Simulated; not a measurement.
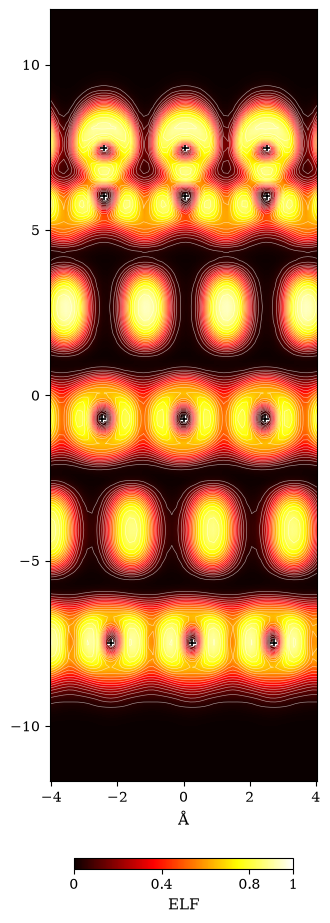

The electron localisation function on a plane through atoms (crosses mark nuclei in the plane).

These are results of DFT PBE+D3(BJ), scalar-relativistic, plane waves, PAW, not measurements.

Candidates:
A. C$_{10}$N (slab), a = 2.47 Å, b = 2.46 Å, c = 32.60 Å, α = 90.00°, β = 90.00°, γ = 120.01°. Computed without spin polarisation.
B. SnO (slab), a = 4.63 Å, b = 4.63 Å, c = 30.00 Å, α = 90.00°, β = 90.00°, γ = 90.00°. Changed on purpose from its base cell (biaxial strain -0.020, atoms relaxed).

Q: Which candidate gave the map?

A: Candidate A: C$_{10}$N on the (100) plane of the calculation cell, a cut from vacuum to vacuum, which holds C and N. C–N (1.46 Å): the ELF peaks at about 0.90 between the atoms.

Run times: of two timed runs behind this (PBE+D3(BJ) relaxation), the shorter took 63 s of wall time and the longer 4.3 min, on one thread of Intel Xeon Platinum 8488C (Sapphire Rapids). Shared hosts; development build.
